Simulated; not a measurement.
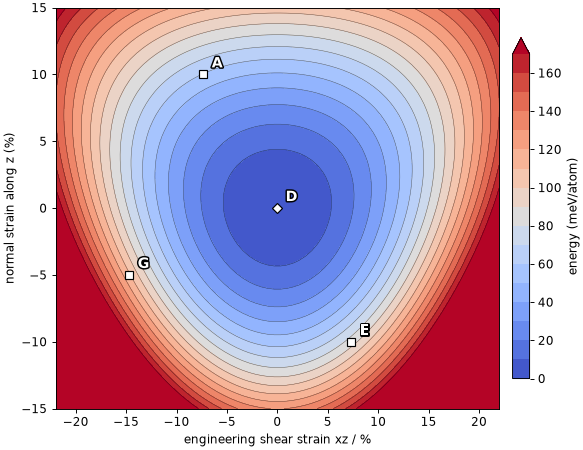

CdSe (F-43m, No. 216; 2 atoms in the cell). The energy is mapped over two homogeneous strains. Coordinates scanned: (1) engineering shear strain xz; (2) normal strain along z. Nothing is relaxed (fractional coordinates fixed). The scan uses a 7 × 7 grid; 28 points were computed and 21 follow by symmetry. Points are written as (first, second). All energies are given in meV/atom relative to the lowest grid point. The band gap closes in part of the range. Computed with an electronic-structure code, DFT PBE, scalar-relativistic, plane waves, PAW. Settings: cutoff 420 eV, k-mesh 10×10×10, gaussian smearing 0.05 eV, no spin polarisation.

The picture shows filled contours, one colour for all values above the top of the scale, lettered points. Between grid points the surface is interpolated.

> What kind of point is each of A, D, E, G: minimum, saddle, maximum or slope?

A: on a slope; D: minimum; E: on a slope; G: on a slope. (In these two coordinates alone; a stationary point may lie a little off the grid point.)

> Rank the lettered points by energy, lowest first.

D (0 meV/atom), A (59 meV/atom), E (85 meV/atom), G (111 meV/atom).

The run behind this (2 atoms in its input) took 4.8 min (wall time) on one thread of Intel Xeon 6975P-C (Granite Rapids). The command was `dft run input.yaml --threads 1 --pin off --max-ram 2048MiB --backend cpu --events-out ev --progress --plain --runs-dir out`. The host was shared with other jobs. The program was a development build.
